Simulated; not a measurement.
A point defect in SnO2. A set of calculations on one system.

Supercell: a = 8.14 Å, b = 8.14 Å, c = 11.31 Å, α = 69.67°, β = 69.67°, γ = 88.05°.

All numbers below come from an electronic-structure code, DFT PBE, scalar-relativistic, plane waves, PAW.

Core electrons are frozen (PAW), so the maps are meaningful between the atoms, not at the nuclei.

Part 1: The defect

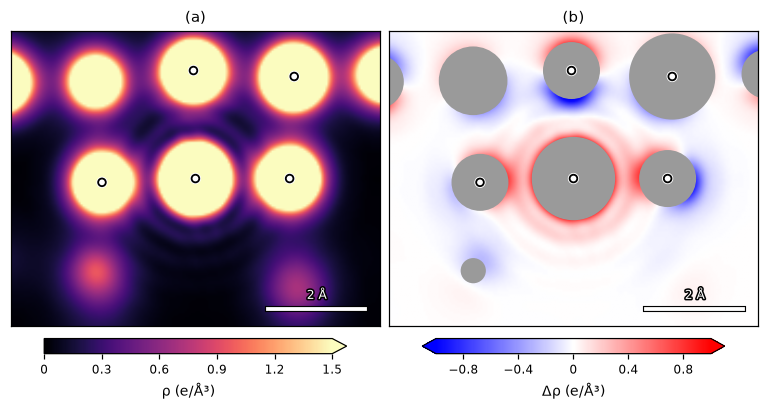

A point defect in SnO2, in a 48-site supercell (relaxed): (a) valence pseudo-density and (b) its difference from the perfect crystal, on a plane through the defect site (centre) and two of its neighbours; periodic copies of the defect may show near the edges. Circles mark nuclei; grey discs cover the cores in (b).

Host space group I4_1/amd; k mesh 2×2×1, Gaussian smearing of 0.05 eV; spin-polarised. The host cell comes from a database of computed structures, not from a measurement. Periodic copies of the defect are only 8.1 Å apart, so its states may overlap. The defect started at one place with small seeded moments; other sites and spin states weren't tried.

**Which defect is it: interstitial Li, interstitial Cu or a tin vacancy?**

Interstitial Cu: the cell holds an extra atom off the host sites. Counted by group (filled d shells left out), the cell holds 1 valence electron more than the perfect one, and no moment. The electron count is odd, yet no moment remains: both spins share partly filled bands (by smearing, or filled at some k-points only), which isn't shown to be the ground state.

Part 2: States near the Fermi level

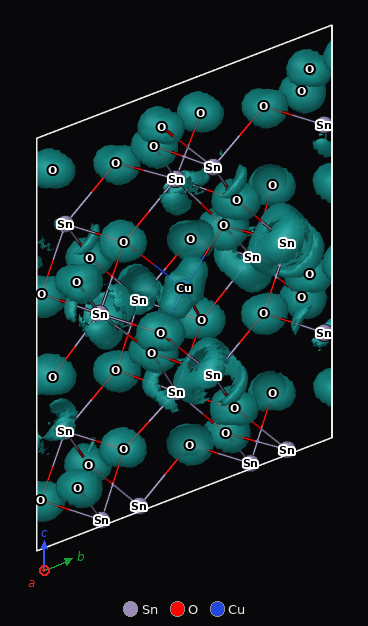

Interstitial Cu in SnO2 (48-site supercell, relaxed). Density of the Kohn–Sham states between −0.25 and +0.25 eV from the Fermi level, scaled to one electron: teal surface at 0.005 1/Å³, in the supercell (defect at the centre) seen along the a axis.

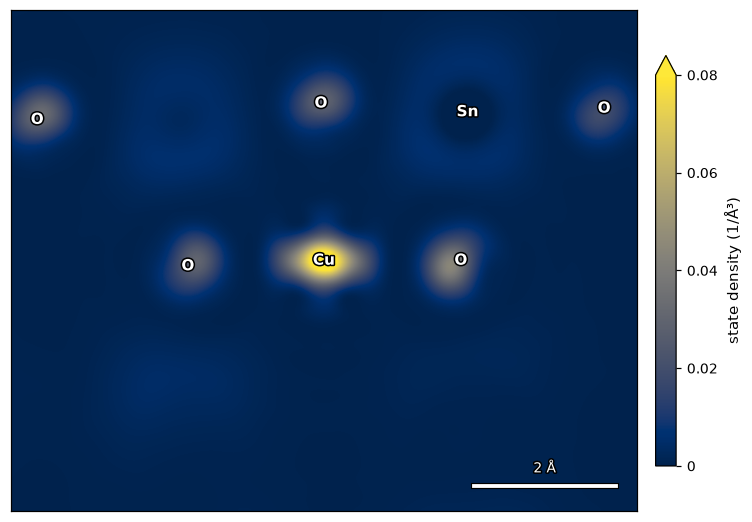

Second picture: a map on a plane through the defect site (centre) and two of its neighbours; periodic copies of the defect may show near the edges.

**Is this a localised defect state, and where does it sit?**

The summed density of these states is spread over much of the cell: about 10 % lies on the five atoms within 2.3 Å of the site, out of 49.
Shares are sums over atomic cells sized by the Bader volumes.
Projected on a minimal set of atomic orbitals, a measure other than the cells, its character is Sn 5s (45 %), O 2p (25 %) and O 2s (20 %).
The window holds 2.0 one-electron states a cell.
The perfect supercell's gap on this k mesh is 1.7 eV (semilocal functionals narrow gaps, and a coarse mesh can miss the band edges).
The defect cell has no gap at its Fermi level, and these states belong to a host band.

Part 3: Changing the charge

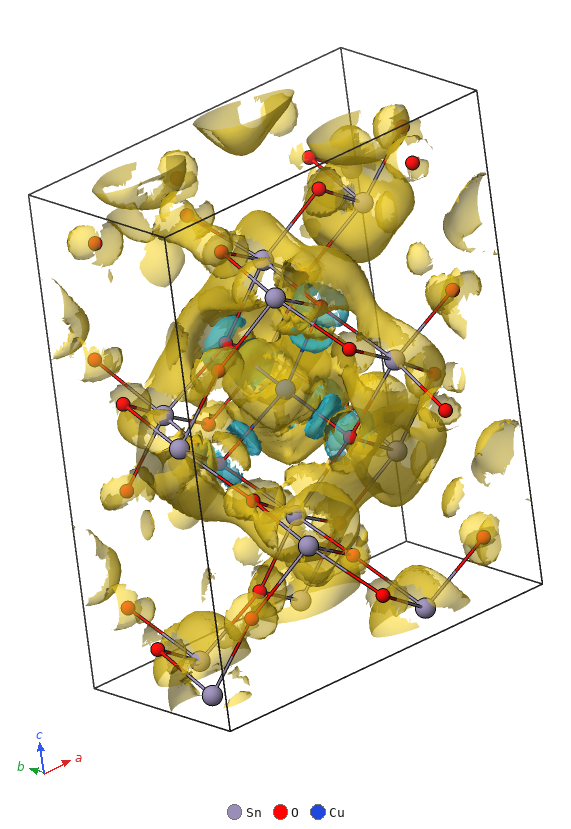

Interstitial Cu in SnO2 (48-site supercell, charge +1 at the neutral defect's positions). Change of density from the neutral defect, for each electron removed, positive where density is lost: yellow surfaces at +0.003 and cyan ones at −0.003 1/Å³, in the supercell (defect at the centre) seen slightly off an axis (the regions close to the nuclei are left out). Cores are masked to 0.9 Å (Sn), 0.6 Å (O) and 0.9 Å (Cu).

Host space group I4_1/amd; k mesh 2×2×1, Gaussian smearing of 0.05 eV; spin-polarised; the charge is compensated by a uniform background, with no correction for the cell's size. The host cell comes from a database of computed structures, not from a measurement. Periodic copies of the defect are only 8.1 Å apart, so its states may overlap. The defect started at one place with small seeded moments; other sites and spin states weren't tried.

**Does the defect hold the charge?**

The map is the change of the whole density, so it holds the host's screening as well as the carrier: about 15 % of it stands above the even share that like atoms far from the site hold, and about 20 % lies on the five atoms within 2.3 Å of the site, out of 49. The largest shares are on the Cu atom at the site (10 %).
Shares are sums over atomic cells sized by the Bader volumes.
The moment goes from 0.0 to 0.4 μB; a value that isn't whole means levels partly filled under the smearing.
The charged cell has no gap at its Fermi level and the moment changes by less than the charge: the charge is exchanged largely with partly filled bands or levels, so in this small cell it isn't a clean charge state of the defect, whatever the isolated defect does.
The neutral cell has no gap at its Fermi level: its highest electrons sit in a partly filled band, so moments needn't be whole; PBE's narrow gaps, its spreading of carriers and the small cell can add to this.

Timing: 5 timed runs behind this (inputs of 48 to 49 atoms) needed 6.9 s to 3.8 min of wall time each (median 2.7 min), on 4 threads of Arm Neoverse V2. Launch command: `dft run input.yaml --threads 4 --pin off --max-ram 10240MiB --backend cpu --events-out ev --progress --plain --runs-dir out`. The machines were shared with other jobs. The program was a development build.
